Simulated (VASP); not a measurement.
## Run report: WO$_{2}$, geometry relaxation (part 3 of 5)

The same run, continued: WO$_{2}$ (P2₁/c, 6 atoms in the cell); Kohn-Sham DFT of a periodic cell, LDA, VASP PAW LDA potentials, recommended, no spin polarisation (VASP 6.6.1); cutoff 600 eV, 14×8×8 k-mesh, Gaussian smearing of 0.1 eV. The structure derives from a Materials Project entry.

Geometry of the input (Å; fractional positions):
```
3.2126  0.0000  0.0000
0.0000  4.8370  0.0000
-3.1779  0.0000  4.8044
W  0.0000  0.5000  0.0000
W  -0.0000  0.0000  0.5000
O  0.7077  0.6977  0.2040
O  0.2923  0.1977  0.2960
O  0.2923  0.3023  0.7960
O  0.7077  0.8023  0.7040
```

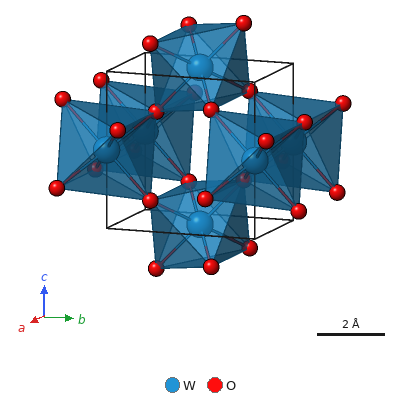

Fig. 1: The starting structure (polyhedral view of the reduced cell, seen slightly off an axis; polyhedra are completed across the faces of the cell).

Parts of OUTCAR, continued
```
 Following reciprocal coordinates:
            Coordinates               Weight
  0.000000  0.000000  0.000000      1.000000
  0.071429  0.000000  0.000000      2.000000
  0.142857  0.000000  0.000000      2.000000
  0.214286  0.000000  0.000000      2.000000
  0.285714  0.000000  0.000000      2.000000
  0.357143  0.000000  0.000000      2.000000
  0.428571  0.000000  0.000000      2.000000
  0.500000  0.000000  0.000000      1.000000
  0.000000  0.125000  0.000000      2.000000
  0.071429  0.125000  0.000000      4.000000
  0.142857  0.125000  0.000000      4.000000
  0.214286  0.125000  0.000000      4.000000
  0.285714  0.125000  0.000000      4.000000
  0.357143  0.125000  0.000000      4.000000
  0.428571  0.125000  0.000000      4.000000
  0.500000  0.125000  0.000000      2.000000
  0.000000  0.250000  0.000000      2.000000
  0.071429  0.250000  0.000000      4.000000
  0.142857  0.250000  0.000000      4.000000
  0.214286  0.250000  0.000000      4.000000
  0.285714  0.250000  0.000000      4.000000
  0.357143  0.250000  0.000000      4.000000
  0.428571  0.250000  0.000000      4.000000
  0.500000  0.250000  0.000000      2.000000
 [... further k-points ...]
   k-points           NKPTS =    290   k-points in BZ     NKDIM =    290   number of bands    NBANDS=     31
   number of dos      NEDOS =    301   number of ions     NIONS =      6
   total plane-waves  NPLWV =  53760
   dimension x,y,z NGX =    28 NGY =   40 NGZ =   48
   dimension x,y,z NGXF=    56 NGYF=   80 NGZF=   96
   ions per type =               2   4
   NGX,Y,Z   is equivalent  to a cutoff of  14.49, 13.75, 13.85 a.u.
   NGXF,Y,Z  is equivalent  to a cutoff of  28.98, 27.50, 27.71 a.u.
 SYSTEM =  WO2
   PREC   = accura    normal or accurate (medium, high low for compatibility)
   ISTART =      0    job   : 0-new  1-cont  2-samecut
   ICHARG =      2    charge: 1-file 2-atom 10-const
   ISPIN  =      1    spin polarized calculation?
   LNONCOLLINEAR =      F non collinear calculations
   LSORBIT =      F    spin-orbit coupling
   LASPH  =      T    aspherical Exc in radial PAW
   ENCUT  =  600.0 eV  44.10 Ry    6.64 a.u.   6.42  9.66 11.50*2*pi/ulx,y,z
   NELM   =     80;   NELMIN=  2; NELMDL= -5     # of ELM steps
   EDIFF  = 0.1E-06   stopping-criterion for ELM
   LREAL  =      F    real-space projection
   EDIFFG = -.5E-02   stopping-criterion for IOM
   NSW    =     90    number of steps for IOM
   IBRION =      2    ionic relax: 0-MD 1-quasi-New 2-CG
   NFREE  =      1    steps in history (QN), initial steepest desc. (CG)
   ISIF   =      3    stress and relaxation
   ISYM   =      2    0-nonsym 1-usesym 2-fastsym
   POTIM  = 0.5000    time-step for ionic-motion
   TEBEG  =    0.0;   TEEND  =   0.0 temperature during run
   PSTRESS=    0.0 pullay stress
   NELECT =      52.0000    total number of electrons
   NUPDOWN=      -1.0000    fix difference up-down
   EMIN   =  10.00;   EMAX   =-10.00  energy-range for DOS
   EFERMI =   0.00;   METHOD = LEGACY
   ISMEAR =     0;   SIGMA  =   0.10  broadening in eV -4-tet -1-fermi 0-gaus
   EFERMI_NEDOS =   21; number of points for ismear=-14 and -15
   IALGO  =     38    algorithm
   IMIX   =      4    mixing-type and parameters
     AMIX     =   0.40;   BMIX     =  1.00
     AMIX_MAG =   1.60;   BMIX_MAG =  1.00
  volume/ion in A,a.u.               =      12.44        83.97
  Fermi-wavevector in a.u.,A,eV,Ry     =   1.451172  2.742317 28.652492  2.105899
  Thomas-Fermi vector in A             =   2.568699
   LORBIT       =      0    0 simple, 1 ext, 2 COOP (PROOUT), +10 PAW based schemes
   GGA     = CA    functional components
   LHFCALC =     F    Hartree Fock is set to
   AEXX    =    0.0000 exact exchange contribution
   IVDW    =     0    specifies the selected vdW correction
   LEPSILON=     F    determine dielectric tensor
   LRPA    =     F    only Hartree local field effects (RPA)
 conjugate gradient relaxation of ions
 non-spin polarized calculation
 Gauss-broadening in eV      SIGMA  =   0.10
  energy-cutoff  :      600.00
  volume of cell :       74.66
 maximum number of plane-waves:      2532
 NGX is ok and might be reduce to    28
   NGX = 13   NGY = 19   NGZ = 23

--------------------------------------- Ionic step        1  -------------------------------------------

 number of electron      51.9999994 magnetization

 Free energy of the ion-electron system (eV)
  ---------------------------------------------------
  ext. energy  EPLUGINS =         0.00000000
  ---------------------------------------------------
  free energy    TOTEN  =       -60.79650825 eV

  energy without entropy =      -60.76960812  energy(sigma->0) =      -60.78305818

------------------------ aborting loop because EDIFF is reached ----------------------------------------

  FORCE on cell =-STRESS in cart. coord.  units (eV):
  Direction    XX          YY          ZZ          XY          YZ          ZX
  --------------------------------------------------------------------------------------
  -------------------------------------------------------------------------------------
  Total      -21.0875520    -10.0349036     -9.9277285      0.0000000      0.0000000     -0.4920583
  in kB     -452.5485070   -215.3536201   -213.0535920      0.0000000      0.0000000    -10.5597950
  external PRESSURE =    -293.6519064 kB  Pullay stress =       0.0000000 kB

 VOLUME and BASIS-vectors are now :
 -----------------------------------------------------------------------------
  energy-cutoff  :      600.00
  volume of cell :       74.66
      direct lattice vectors                 reciprocal lattice vectors
     3.212557430  0.000000000  0.000000000     0.311278482  0.000000000  0.205893605
     0.000000000  4.837014000  0.000000000     0.000000000  0.206739116  0.000000000
    -3.177877310  0.000000000  4.804446570     0.000000000  0.000000000  0.208140518

 POSITION                                       TOTAL-FORCE (eV/Angst)
 -----------------------------------------------------------------------------------
      0.00000      2.41851      0.00000         0.000000      0.000000      0.000000
     -1.58894      0.00000      2.40222         0.000000      0.000000      0.000000
      1.62496      3.37496      0.98034        -0.092766      0.156644      0.080233
     -0.00134      0.95645      1.42188         0.092766      0.156644     -0.080233
     -1.59028      1.46206      3.82410         0.092766     -0.156644     -0.080233
      0.03602      3.88056      3.38257        -0.092766     -0.156644      0.080233
 -----------------------------------------------------------------------------------
    total drift:                                0.000000      0.000000     -0.000000

  FREE ENERGIE OF THE ION-ELECTRON SYSTEM (eV)
  ---------------------------------------------------
  free  energy   TOTEN  =       -60.7965082528 eV

  energy  without entropy=      -60.7696081161  energy(sigma->0) =      -60.78305818

--------------------------------------- Ionic step        2  -------------------------------------------

 number of electron      52.0000003 magnetization

 E-fermi :  11.6925     XC(G=0): -13.7201     alpha+bet :-16.7767

 val. band max:       11.6912386505   @ k =   0.2143   0.1250   0.1250
 cond. band min:      11.6944033726   @ k =   0.2143   0.3750   0.0000
 fundamental gap:      0.0031647221
 Fermi energy:        11.6924584251

 k-point     1 :       0.0000    0.0000    0.0000
  band No.  band energies     occupation
      1     -63.4332      2.00000
      2     -63.4133      2.00000
      3     -28.6508      2.00000
      4     -28.6463      2.00000
      5     -28.2307      2.00000
      6     -28.2306      2.00000
      7     -27.9502      2.00000
      8     -27.8656      2.00000
      9     -12.3336      2.00000
     10     -11.1227      2.00000
     11      -8.6500      2.00000
     12      -8.6438      2.00000
     13      -0.8462      2.00000
     14      -0.8346      2.00000
     15      -0.0750      2.00000
     16       2.1094      2.00000
     17       2.1136      2.00000
     18       4.2489      2.00000
     19       4.2967      2.00000
     20       5.5400      2.00000
     21       6.1466      2.00000
     22       6.1534      2.00000
     23       6.4121      2.00000
     24       6.8998      2.00000
     25       9.1985      2.00000
     26       9.3876      2.00000
     27      11.2163      2.00000
     28      12.0381      0.00000
     29      12.0718      0.00000
     30      15.7093      0.00000
     31      16.3971      0.00000

 k-point     2 :       0.0714    0.0000    0.0000
  band No.  band energies     occupation
      1     -63.4275      2.00000
      2     -63.4085      2.00000
      3     -28.6282      2.00000
      4     -28.6244      2.00000
      5     -28.2280      2.00000
      6     -28.2276      2.00000
      7     -28.0400      2.00000
      8     -27.9614      2.00000
      9     -12.1750      2.00000
     10     -11.0012      2.00000
     11      -8.7989      2.00000
     12      -8.7874      2.00000
     13      -0.6400      2.00000
     14      -0.6143      2.00000
     15       0.0541      2.00000
     16       1.9794      2.00000
     17       1.9893      2.00000
     18       4.3631      2.00000
     19       4.4559      2.00000
     20       5.1888      2.00000
     21       5.8723      2.00000
     22       5.9652      2.00000
     23       6.0554      2.00000
     24       6.8703      2.00000
     25       9.5343      2.00000
     26       9.7601      2.00000
     27      11.1926      2.00000
     28      12.0348      0.00000
     29      12.0920      0.00000
     30      15.9824      0.00000
     31      16.1953      0.00000

 k-point     3 :       0.1429    0.0000    0.0000
  band No.  band energies     occupation
      1     -63.4113      2.00000
      2     -63.3951      2.00000
      3     -28.5668      2.00000
      4     -28.5659      2.00000
      5     -28.2814      2.00000
      6     -28.2443      2.00000
      7     -28.2176      2.00000
      8     -28.1958      2.00000
      9     -11.7384      2.00000
     10     -10.6709      2.00000
     11      -9.2001      2.00000
     12      -9.1445      2.00000
     13      -0.1192      2.00000
     14      -0.0143      2.00000
     15       0.4098      2.00000
     16       1.7238      2.00000
     17       1.8273      2.00000
     18       4.1869      2.00000
     19       4.3419      2.00000
     20       4.9424      2.00000
     21       5.1214      2.00000
     22       5.5381      2.00000
     23       5.6272      2.00000
     24       6.7109      2.00000
     25      10.3289      2.00000
     26      10.6000      2.00000
     27      11.0479      2.00000
     28      12.0501      0.00000
     29      12.2654      0.00000
     30      15.6758      0.00000
     31      16.6444      0.00000

 k-point     4 :       0.2143    0.0000    0.0000
  band No.  band energies     occupation
      1     -63.3879      2.00000
      2     -63.3757      2.00000
      3     -28.6516      2.00000
      4     -28.5978      2.00000
      5     -28.4647      2.00000
      6     -28.4478      2.00000
      7     -28.1994      2.00000
      8     -28.1943      2.00000
      9     -11.1549      2.00000
     10     -10.2842      2.00000
     11      -9.6407      2.00000
     12      -9.5641      2.00000
     13       0.4771      2.00000
     14       0.5636      2.00000
     15       0.9020      2.00000
     16       1.6440      2.00000
     17       2.0579      2.00000
     18       3.1981      2.00000
     19       3.3882      2.00000
     20       4.8725      2.00000
     21       5.0455      2.00000
     22       5.2547      2.00000
     23       5.3260      2.00000
     24       6.4581      2.00000
     25      10.7470      2.00000
     26      11.3217      2.00000
     27      11.6646      1.30631
     28      12.0472      0.00000
     29      12.6534      0.00000
     30      14.9791      0.00000
     31      17.2146      0.00000

 k-point     5 :       0.2857    0.0000    0.0000
  band No.  band energies     occupation
      1     -63.3618      2.00000
      2     -63.3541      2.00000
      3     -28.9990      2.00000
      4     -28.9682      2.00000
      5     -28.3789      2.00000
      6     -28.3689      2.00000
      7     -28.1664      2.00000
      8     -28.1618      2.00000
      9     -10.8060      2.00000
     10     -10.4766      2.00000
     11      -9.6603      2.00000
     12      -9.4525      2.00000
     13       0.6655      2.00000
     14       0.6706      2.00000
     15       1.2871      2.00000
     16       1.8614      2.00000
     17       2.3239      2.00000
     18       2.5052      2.00000
     19       3.1805      2.00000
     20       4.6800      2.00000
     21       4.6894      2.00000
     22       5.1076      2.00000
     23       5.3570      2.00000
     24       6.1910      2.00000
     25      10.4211      2.00000
     26      11.7279      0.61654
     27      12.4799      0.00000
     28      12.6901      0.00000
     29      13.2294      0.00000
     30      14.3131      0.00000
     31      17.3830      0.00000

 [... the levels of 18 k-points are left out ...]

 k-point    24 :       0.5000    0.2500    0.0000
  band No.  band energies     occupation
      1     -63.3161      2.00000
      2     -63.3160      2.00000
      3     -29.5742      2.00000
      4     -29.5713      2.00000
      5     -28.2807      2.00000
      6     -28.2803      2.00000
      7     -28.0461      2.00000
      8     -28.0451      2.00000
      9     -11.0951      2.00000
     10     -11.0949      2.00000
     11      -8.8473      2.00000
     12      -8.8354      2.00000
     13       0.1427      2.00000
     14       0.1476      2.00000
     15       1.4903      2.00000
     16       1.4995      2.00000
     17       2.4668      2.00000
     18       2.4763      2.00000
     19       4.5359      2.00000
     20       4.5573      2.00000
     21       4.9027      2.00000
     22       4.9381      2.00000
     23       5.9539      2.00000
     24       5.9768      2.00000
     25      10.2543      2.00000
     26      10.2570      2.00000
     27      13.0535      0.00000
     28      13.0979      0.00000
     29      15.0702      0.00000
     30      15.0752      0.00000
     31      18.6699      0.00000

 [... further k-points ...]

------------------------ aborting loop because EDIFF is reached ----------------------------------------

  FORCE on cell =-STRESS in cart. coord.  units (eV):
  Direction    XX          YY          ZZ          XY          YZ          ZX
  --------------------------------------------------------------------------------------
  -------------------------------------------------------------------------------------
  Total       42.7455467     39.9152471     40.0825382      0.0000000      0.0000000     -0.4252600
  in kB     1305.8443527   1219.3808266   1224.4914422      0.0000000      0.0000000    -12.9913725
  external PRESSURE =    1249.9055405 kB  Pullay stress =       0.0000000 kB

 VOLUME and BASIS-vectors are now :
 -----------------------------------------------------------------------------
  energy-cutoff  :      600.00
  volume of cell :       52.45
      direct lattice vectors                 reciprocal lattice vectors
     2.667857889  0.000000000 -0.012710053     0.375906257  0.000000000  0.225370664
     0.000000000  4.446739215  0.000000000     0.000000000  0.224883887  0.000000000
    -2.658066037  0.000000000  4.433512499     0.001077653  0.000000000  0.226200890

 POSITION                                       TOTAL-FORCE (eV/Angst)
 -----------------------------------------------------------------------------------
      0.00000      2.22337     -0.00000         0.000000     -0.000000      0.000000
     -1.32903      0.00000      2.21676         0.000000     -0.000000      0.000000
      1.34183      3.10960      0.89924        -0.095700      3.463549      3.618403
     -0.00301      0.88623      1.30481         0.095700      3.463549     -3.618403
     -1.33204      1.33714      3.52156         0.095700     -3.463549     -3.618403
      0.01280      3.56051      3.11600        -0.095700     -3.463549      3.618403
 -----------------------------------------------------------------------------------
    total drift:                                0.000000      0.000000      0.000000

  FREE ENERGIE OF THE ION-ELECTRON SYSTEM (eV)
  ---------------------------------------------------
  free  energy   TOTEN  =       -57.8673437519 eV

  energy  without entropy=      -57.8544752475  energy(sigma->0) =      -57.86090950

--------------------------------------- Ionic step        3  -------------------------------------------

 number of electron      52.0000008 magnetization

------------------------ aborting loop because EDIFF is reached ----------------------------------------
```

Timing: the LDA cell relaxation behind this (6 atoms in its input) took 2 h (wall time) on one MPI rank of AMD EPYC 9R45 (Zen 5). Launch command: `mpirun -np 1 vasp_std > vasp.out`. The host was shared, so the time is rough.
